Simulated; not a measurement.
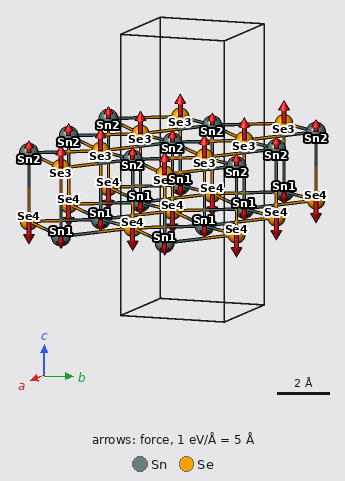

Starting geometry of crystalline SnSe (set up in P4/nmm) with the computed forces as red arrows. A ball-and-stick model of the cell of the calculation, repeated 2 × 1 × 1 with one cell outlined, seen slightly off an axis.

The calculation used DFT PBE+D3(BJ), scalar-relativistic, plane waves, PAW. Set-up: plane-wave cutoff 420 eV; k-point mesh 6 × 6 × 4; occupations gaussian; smearing width 0.02 eV; no spin polarisation; cell and atoms relaxed; force threshold 0.005 eV/Å; at most 80 steps.

**What follows when this structure is relaxed?**

It isn't relaxed: the largest force vector, on Se atoms, is 0.18 eV/Å. The atoms end up moving mostly along the starting forces (cosine between the two patterns 0.97). The largest moves relative to the cell, 0.80 Å, are those of Se3 and Se4. Se3 goes along +c. By element the largest moves are Se 0.80 Å, Sn 0.73 Å. Cell: a = b 4.285 → 4.213 Å (−1.7 %), c 10.991 → 5.986 Å (−45.5 %). Volume −47.4 %. Among the contacts that change: Sn1–Se3 8.311 → 2.995 Å, Sn1–Se3 (another image) 2.680 → 2.992 Å, Sn1–Se4 3.033 → 2.979 Å. New near contacts form: Sn1–Se3 (8.31 → 2.99 Å), Sn2–Se4 (8.31 → 2.99 Å). Among the angles between lasting bonds that change: Sn2–Se3–Sn2 175.1° → 180.0°, Se4–Sn1–Se4 175.1° → 180.0°, Sn1–Se3–Sn2 92.4° → 90.0°. The space group (tolerance 0.01 Å) goes from P4/nmm (No. 129) to I4/mmm (No. 139). Over 17 accepted moves (19 points after the start) the energy falls by 160 meV per atom. Largest force component: 0.18 eV/Å at the start, 0.0014 eV/Å at the end. The pressure goes from 0.08 to −0.01 GPa. The line search rejected the trial step at point 14 of the run, counted from 0. The SCF was repeated once at an unchanged geometry on a basis and grid sized afresh for the cell, which shifted the energy by 0.6 meV per atom at most.

Timing: a run of the PBE+D3(BJ) cell relaxation behind this (4 atoms in its input) took 4.7 min on one thread of Arm Neoverse V1. Command: `dft run input.yaml --threads 1 --pin off --max-ram 2560MiB --backend cpu --events-out ev --progress --plain --runs-dir out`. The host was shared, so the time is rough. The program was a development build.
